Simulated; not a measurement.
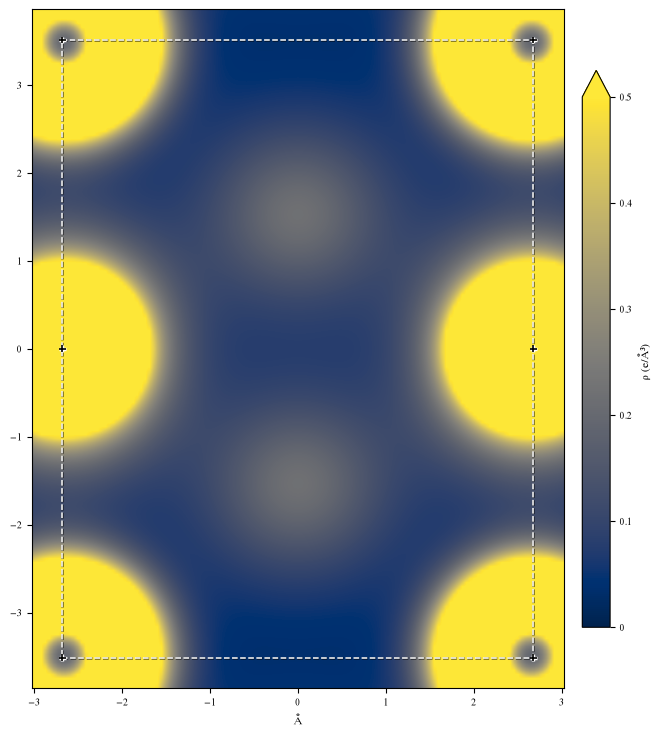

The valence charge density (pseudo) on a plane through atoms (crosses mark nuclei in the plane).

Level of theory: Kohn-Sham DFT of a periodic cell, PBEsol, built-in PAW.

Candidates:
A. Ge, a = 5.15 Å, b = 5.15 Å, c = 2.79 Å, α = 90.00°, β = 90.00°, γ = 90.00°. Space group I4₁/amd; a cell that goes back to a database of computed crystals (as listed there, or changed since), not necessarily the ambient phase.
B. BaSn₅, a = 5.36 Å, b = 5.36 Å, c = 7.03 Å, α = 90.00°, β = 90.00°, γ = 120.00°. Space group P6/mmm; a cell that goes back to a database of computed crystals (as listed there, or changed since), not necessarily the ambient phase.
C. BiAu₂, a = 7.83 Å, b = 7.83 Å, c = 7.83 Å, α = 90.00°, β = 90.00°, γ = 90.00°. Space group Fd-3m; computed pressure about 6 GPa in this cell.

Q: Which candidate gave the map?

A: Candidate B: BaSn₅ on the (010) plane of the conventional cell, which holds Ba and Sn. Ba–Sn (3.51 Å): ρ at the midpoint is about 0.12 e/Å³.

Time and hardware: 3 timed runs behind this (inputs of 2 to 6 atoms) needed 0.95 to 37 s of wall time each, on 1 to 2 threads of Intel Xeon 6975P-C (Granite Rapids) or Intel Xeon at 2.3 GHz. The hosts were shared, and the program was a development build.
